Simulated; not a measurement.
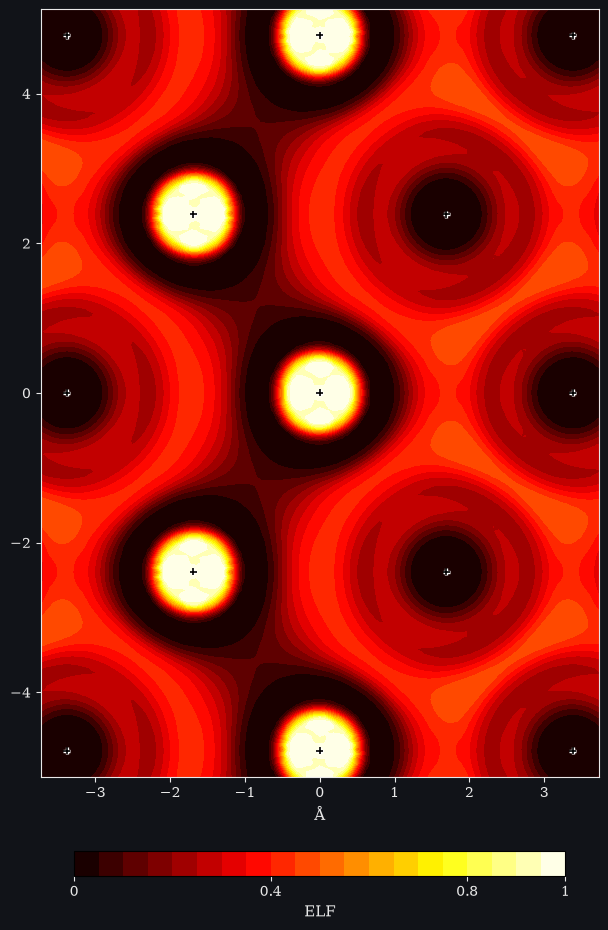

The electron localisation function on a plane through atoms (crosses mark nuclei in the plane).

Level of theory: DFT r2SCAN, scalar-relativistic, plane waves, PAW.

Candidates:
A. BiTe, a = 6.47 Å, b = 6.47 Å, c = 6.47 Å, α = 90.00°, β = 90.00°, γ = 90.00°. Space group Fm-3m; started from the database_225 prototype, which need not be the ambient phase; computed without spin polarisation.
B. LiIn, a = 6.76 Å, b = 6.76 Å, c = 6.76 Å, α = 90.00°, β = 90.00°, γ = 90.00°. Space group Fd-3m; changed on purpose from its base cell (volume × 0.97).

### Which system is this?

Candidate B: LiIn on the (110) plane of the conventional cell, which holds Li and In. Li–Li (2.93 Å): the ELF is about 0.10 at the midpoint (no shared electron pair shows on this line). Li–In (2.93 Å): the ELF is about 0.40 at the midpoint.

Wall-clock times: r2SCAN single point (4 atoms), 23 s on one thread of Arm Neoverse V1; r2SCAN cell relaxation (2 atoms), 58 s on one thread of Arm Neoverse V2. This isn't a like-for-like benchmark. The hosts were shared, and the program was a development build.
